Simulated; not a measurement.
## Energy of Ti3Al along a shift of atoms along one path

System: Ti3Al (C2/m, 8 atoms in the cell).
Method: DFT PBE, scalar-relativistic, plane waves, PAW, no spin polarisation.

The 5 runs differ only in the geometry, by a shift of atoms along one path in a fixed cell. The shift s is measured from run 3: Ti3 moves along the Cartesian direction (0.00, 0.00, 1.00), and Ti1, Ti2, Ti4, Ti5 and Ti6 with it in fixed proportion. The structure derives from an entry of the Crystallography Open Database.

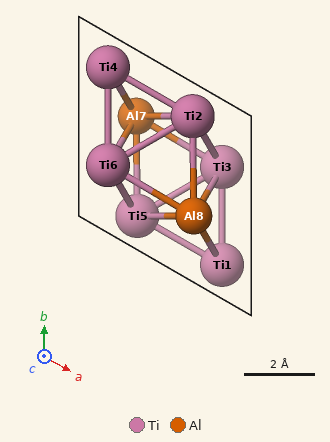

Figure 1. The structure of run 3 (ball-and-stick view of the cell of the calculation, along the c axis; atoms are numbered from 1 in the order of the input). An atom can appear more than once, as a periodic image.

**Input of run 3**
```yaml
crystal:
  lattice:
    - [5.755338447, 0.0, 0.0]
    - [-2.8776692235, 4.9842693025, 0.0]
    - [0.0, 0.0, 4.6541380974]
  atoms:
    - { symbol: Ti, position: [0.8302113742, 0.1697886258, 0.2467770617] }
    - { symbol: Ti, position: [0.6604227485, 0.8302113742, 0.7532229383] }
    - { symbol: Ti, position: [0.8302113742, 0.6604227485, 0.2564458766] }
    - { symbol: Ti, position: [0.1697886258, 0.8302113742, 0.7532229383] }
    - { symbol: Ti, position: [0.3395772515, 0.1697886258, 0.2467770617] }
    - { symbol: Ti, position: [0.1697886258, 0.3395772515, 0.7435541234] }
    - { symbol: Al, position: [0.3333333333, 0.6666666667, 0.25] }
    - { symbol: Al, position: [0.6666666667, 0.3333333333, 0.75] }
basis:
  ecutwfc: 420
kpoints:
  mp_grid: { grid: [12, 12, 8] }
hamiltonian:
  xc: pbe
scf:
  occupations: { method: gaussian, width: 0.15 }
output:
  forces: true
  stress: true
  eigenvalues: true
```

Command:
```bash
dft run input.yaml --threads 2 --pin off --max-ram 5120MiB --backend cpu --events-out ev --progress --plain --runs-dir out
```

Run 2 differs from it as follows:
```diff
-    - { symbol: Ti, position: [0.8302113742, 0.1697886258, 0.2467770617] }
-    - { symbol: Ti, position: [0.6604227485, 0.8302113742, 0.7532229383] }
-    - { symbol: Ti, position: [0.8302113742, 0.6604227485, 0.2564458766] }
-    - { symbol: Ti, position: [0.1697886258, 0.8302113742, 0.7532229383] }
-    - { symbol: Ti, position: [0.3395772515, 0.1697886258, 0.2467770617] }
-    - { symbol: Ti, position: [0.1697886258, 0.3395772515, 0.7435541234] }
+    - { symbol: Ti, position: [0.8302113742, 0.1697886258, 0.2564458766] }
+    - { symbol: Ti, position: [0.6604227485, 0.8302113742, 0.7435541234] }
+    - { symbol: Ti, position: [0.8302113742, 0.6604227485, 0.2371082467] }
+    - { symbol: Ti, position: [0.1697886258, 0.8302113742, 0.7435541234] }
+    - { symbol: Ti, position: [0.3395772515, 0.1697886258, 0.2564458766] }
+    - { symbol: Ti, position: [0.1697886258, 0.3395772515, 0.7628917533] }
```

**Results, with one run withheld**

```tsv
run	shift s of Ti3 (Å)	free energy per atom, from the lowest run given (meV)	pressure (GPa)	force along the path (eV/Å)
1	−0.1500	11.18	0.27	1.611
2	−0.0900	?	?	?
3	0.0000	0.00	0.06	−0.391
4	0.0600	5.92	0.17	−1.194
5	0.0750	8.36	0.22	−1.401
```

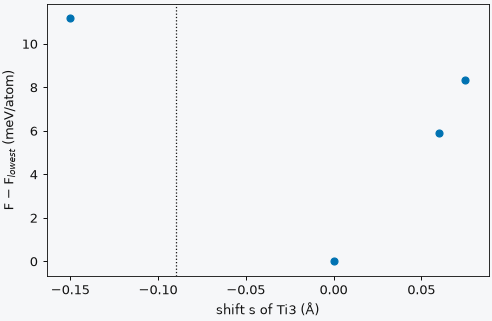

Figure 2. Free energy per atom of the runs given; the dotted line marks run 2.

Estimate the energy of run 2 from the others.

A quadratic polynomial in the coordinate, fitted to the 4 runs given, misses them by at most 0.01 meV per atom. With x = s + 0.0037, it reads F = −0.17556 + 43.281 x + 826.39 x² (meV per atom). At run 2 it gives 2.24 meV per atom, and the run itself gives 2.21. The slope of the fit gives a force −dF/ds of 0.795 eV/Å along the path (summed over the atoms that move), and the printed forces give 0.788 eV/Å. The fit has its minimum at s = −0.0299 Å.

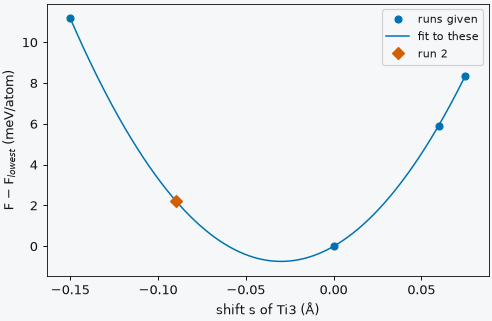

Figure 3. The fit and the withheld run.

**Output, shortened to warnings, some set-up lines, iterations and results (run 2)**
```
Basis set: ecut = 420 eV, 2667 PW (Γ), exchange–correlation on 80×80×64 points (8 copies of the dense FFT grid, shifted against one another)
Symmetry: 4 space group operations
k-points: 320 of 1152
Initial density: superposition of atomic densities (neutral atoms: chi_scale 0, normalization atom), corrected by the library's trained network
[...]
SCF iter   1: F=—  HF=-16075.253319 eV  |F-HF|=—  |Δ(HF+E_count)|=         —  Δρ=4.24e-3  dr2=1.19e-2  ethr=1.77e-3  ⟨swp⟩=6.4  Hψ=60223  notcnv=0
SCF iter   2: F=—  HF=-16075.253541 eV  |F-HF|=—  |Δ(HF+E_count)|=   2.22e-4  Δρ=2.65e-3  dr2=5.98e-3  ethr=1.53e-5  ⟨swp⟩=1.9  Hψ=19807  notcnv=0
SCF iter   3: F=—  HF=-16075.253617 eV  |F-HF|=—  |Δ(HF+E_count)|=   7.59e-5  Δρ=6.76e-4  dr2=6.38e-4  ethr=7.67e-6  ⟨swp⟩=2.5  Hψ=24053  notcnv=0
SCF iter   4: F=—  HF=-16075.253480 eV  |F-HF|=—  |Δ(HF+E_count)|=   1.37e-4  Δρ=1.81e-4  dr2=5.19e-5  ethr=8.17e-7  ⟨swp⟩=3.0  Hψ=28424  notcnv=0
SCF iter   5: F=—  HF=-16075.253503 eV  |F-HF|=—  |Δ(HF+E_count)|=   2.33e-5  Δρ=5.09e-5  dr2=4.47e-6  ethr=6.65e-8  ⟨swp⟩=2.0  Hψ=18627  notcnv=0
SCF iter   6: F=—  HF=-16075.253502 eV  |F-HF|=—  |Δ(HF+E_count)|=   9.63e-7  Δρ=1.18e-5  dr2=1.90e-7  ethr=5.72e-9  ⟨swp⟩=2.0  Hψ=19724  notcnv=0
SCF iter   7: F=-16075.253502 eV  HF=-16075.253502 eV  |F-HF|=4.00e-9  |Δ(HF+E_count)|=   5.35e-8  Δρ=2.45e-6  dr2=7.36e-9  ethr=1.28e-10  ⟨swp⟩=8.8  Hψ=53643  notcnv=0
SCF 1 converged in 7 iterations: F = -16075.253502 eV  dr2 = 7.36e-9
SCF converged after 7 iterations
Free energy (F): -16075.253502 eV
Harris-Foulkes:  -16075.253502 eV  (|F-HF|=4.00e-9)
Internal energy: -16075.194958 eV  (E = F + TS)
E sigma→0 (E₀):  -16075.224230 eV
Entropy (-TS):   -0.058545 eV (-7.318 meV/atom)
Fermi energy:    12.146508 eV
--- Per-component energies (eV) ---
  E_band       = -972.850519
  E_kinetic    = 1683.097845
  E_local      = -5615.413646  (includes V_loc(G=0)·N_el)
  E_nonlocal   = 70.824148
  E_hartree    = 2357.256875
  E_xc         = -665.753178
  E_vxc        = -791.501980  (∫ρ·V_xc dr)
  E_paw        = -7221.651515  (= ΣΔE_a)
  E_vpaw       = -1034.371049  (= ΣTr[D̂ρ^β])
  E_aug_tail   = 0.000685  (compensation charges beyond the density's cutoff)
  E_ewald      = -6683.556173
  E_smearing   = -0.058545  (= −TS)
  E_closure    = -0.000000  (closes the sum)
  Σ components = -16075.253502   (vs F -16075.253502, Δ=0.00e0)
--- Forces (eV/Å), atoms counted from 1 ---
  atom   1  Ti     0.01162560     0.00517587    -0.13216210
  atom   2  Ti     0.01162560    -0.00517587     0.13216210
  atom   3  Ti     0.00000000     0.01769058     0.26182193
  atom   4  Ti    -0.01162560    -0.00517587     0.13216210
  atom   5  Ti    -0.01162560     0.00517587    -0.13216210
  atom   6  Ti     0.00000000    -0.01769058    -0.26182193
  atom   7  Al     0.00000000     0.00873268     0.00038868
  atom   8  Al     0.00000000    -0.00873268    -0.00038868
  max |Σ_I F_I| component: 3.47e-18 eV/Å
--- Stress (GPa, compression-positive) ---
        0.033371      -0.000000      -0.000000
       -0.000000       0.031185       0.807761
       -0.000000       0.807761       0.244275
  P = ⅓ Tr σ = 0.1029 GPa (1.029 kbar)
```

Cost: 5 timed runs behind this (PBE single point; inputs of 8 atoms) needed 71 to 87 s of wall time each (median 73 s), on 2 threads of Intel Xeon at 2.7 GHz. The hosts were shared, so the times are rough. The program was a development build.
